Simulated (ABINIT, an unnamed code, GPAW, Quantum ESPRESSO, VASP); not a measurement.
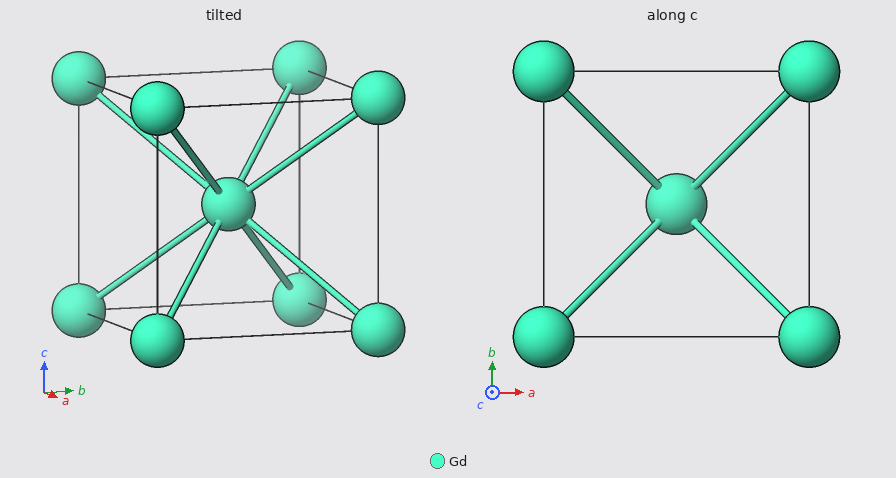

Gd, body-centred cubic (W type), space group Im-3m (No. 229), a = 4.050 Å, b = 4.050 Å, c = 4.050 Å, α = 90.00°, β = 90.00°, γ = 90.00° (33.22 Å³/atom). A ball-and-stick rendering, viewed slightly off an axis and along the c axis. The box is the conventional unit cell; atoms on or close to its faces, edges and corners are drawn wherever they repeat. The cell is a structure as deposited in the Crystallography Open Database. This isn't the form of Gd at room conditions, which is hcp.

The cell was scaled uniformly, at fixed shape and fractional positions, in six programs or potential sets. Alike in all runs: functional PBE; k mesh 9 × 9 × 9 on the run's cell of 1 atom; occupations fermi-dirac, width 0.05 eV; collinear spin, ferromagnetic start; no spin-orbit coupling.

Energies from GPAW (PAW data 1.2.1):

| volume (Å³/atom) | E − E(lowest point) (meV/atom) |
| --- | --- |
| 31.222 | 12.96 |
| 31.886 | 5.41 |
| 32.551 | 1.20 |
| 33.215 | 0.00 |
| 33.879 | 1.53 |
| 34.544 | 5.58 |
| 35.208 | 11.89 |

**What equilibrium volume and bulk modulus do these points give?**

V0 = 33.16 Å³/atom (a0 = 4.048 Å), B0 = 33.3 GPa and B0′ = 3.7. V0 lies 0.2 % below the volume of the cell as given.

The same fit in all programs:

| program | V0 (Å³/atom) | a0 (Å) | B0 (GPa) | B0′ |
| --- | --- | --- | --- | --- |
| GPAW (PAW data 1.2.1) | 33.16 | 4.048 | 33.3 | 3.7 |
| ABINIT (JTH PAW PBE v2.0) | ? | ? | ? | ? |
| VASP (PBE potentials, release 64 Gd) | 33.23 | 4.051 | 33.1 | 3.7 |
| unnamed code (unnamed-code PAW soft_1) | 33.15 | 4.047 | 32.8 | 3.9 |
| unnamed-code LAPW (all-electron) | 33.15 | 4.048 | 32.8 | 3.9 |
| Quantum ESPRESSO (SSSP 1.3 efficiency) | 33.13 | 4.046 | 33.5 | 3.8 |

**Estimate the row of ABINIT (JTH PAW PBE v2.0).**

V0 = 33.25 Å³/atom, a0 = 4.051 Å, B0 = 33.3 GPa and B0′ = 3.4. The other rows span 33.13 to 33.23 Å³/atom and 32.8 to 33.5 GPa.

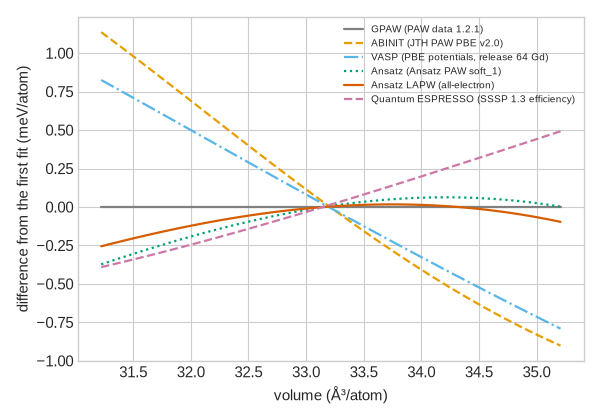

Each fitted curve, counted from its own minimum, less that of GPAW (PAW data 1.2.1). With one functional throughout, the spread comes from potentials, basis sets and numerical settings; B0′ is uncertain by a few tenths over so narrow a range. Each run keeps the magnetic state that it reached from a ferromagnetic start.

Notes on single rows: GPAW (PAW data 1.2.1): one-centre terms of the f shell are cut off.

Caveat: semilocal functionals without U treat localised f shells poorly, and where the shell is open runs can settle in different occupations.

Wall-clock times: PBE equation of state in the unnamed code (2 runs), 19 s to 2.1 min each on 1 to 2 threads. The times give a sense of scale. The hosts were shared with other jobs. The unnamed code was a development build. The version of Quantum ESPRESSO was 7.5.
